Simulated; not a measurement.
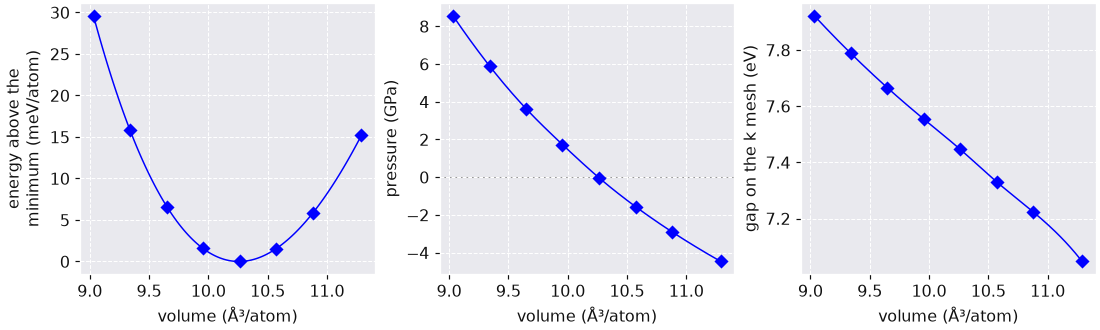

The picture above shows the energy above the minimum, pressure and gap on the k mesh against volume for BPO₄, space group I-4 (No. 82).

The given structure:
```
CELL_PARAMETERS angstrom
-2.15639 2.15639 3.31104
2.15639 -2.15639 3.31104
2.15639 2.15639 -3.31104
ATOMIC_POSITIONS crystal
B 0.75000 0.25000 0.50000
P 0.00000 0.00000 0.00000
O 0.38676 0.26876 0.40140
O 0.73124 0.13264 0.11800
O 0.86736 0.98535 0.59860
O 0.01465 0.61324 0.88200
```

How it was computed, with an electronic-structure code: third-order Birch-Murnaghan fit to density functional energies at scaled volumes of the given relaxed cell, shape and atoms relaxed at each volume (as far as symmetry leaves them free); energies count from the fitted minimum; plane waves with PAW datasets, Γ-centred k mesh. Level: LDA, no spin polarisation.

| setting | value |
| --- | --- |
| wave cutoff | 420 eV |
| k mesh | 8×8×8 |
| occupations | Gaussian |
| smearing width | 0.02 eV |

Q: How stiff is the solid, and where is its volume at rest?

A: A third-order Birch–Murnaghan fit gives V0 = 10.26 Å³/atom, B0 = 53.9 GPa and B′ = 3.4.

Q: What does the pressure do across the range?

A: It falls from 8.56 GPa at volume 9.033 Å³/atom to −4.47 GPa at 11.291 Å³/atom, and changes sign near 10.26 Å³/atom.

Q: How does the gap on the k mesh respond?

A: It stays open and runs from 7.922 eV at volume 9.033 Å³/atom to 7.047 eV at 11.291 Å³/atom.

Wall times with 6 atoms in the input, where recorded: LDA cell relaxation, 31 s; LDA fixed-volume relaxation (7 runs), 46 to 65 s each. They ran on 2 threads of Arm Neoverse V1. Launch command: `dft run input.yaml --threads 2 --pin off --max-ram 5120MiB --backend cpu --events-out ev --progress --plain --runs-dir out`. The times give a sense of scale, and aren't a controlled comparison. The hosts were shared, and the program was a development build.
